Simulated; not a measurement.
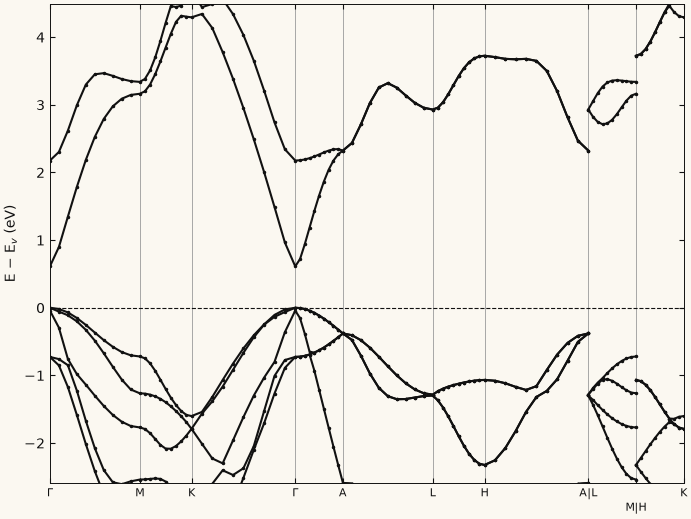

Band structure. Energies are counted from the top of the valence band.

The material is wurtzite CdSe, space group P6_3mc, 4 atoms in the cell, relaxed with r2SCAN; a = 4.341 Å, c = 7.077 Å (hexagonal axes).

Computed with an electronic-structure code: PBE, built-in PAW set, no spin polarisation, no spin-orbit coupling, 12×12×4 k mesh, 420 eV cutoff.

Read off the fundamental gap and say whether it is direct.

Answer. A semiconductor. The gap along this path is 0.61 eV and direct: both edges lie at Γ.

How much do the top valence band and the lowest conduction band disperse along the path?

Answer. The top valence band spans 1.6 eV and the lowest conduction band 3.9 eV.

Spin-orbit coupling is left out, which matters for Se. LDA, GGA and most meta-GGA functionals understate gaps.

Time and hardware: the PBE band structure behind this (4 atoms in its input) took 44 s on 2 threads (processor not recorded). The program was a development build.
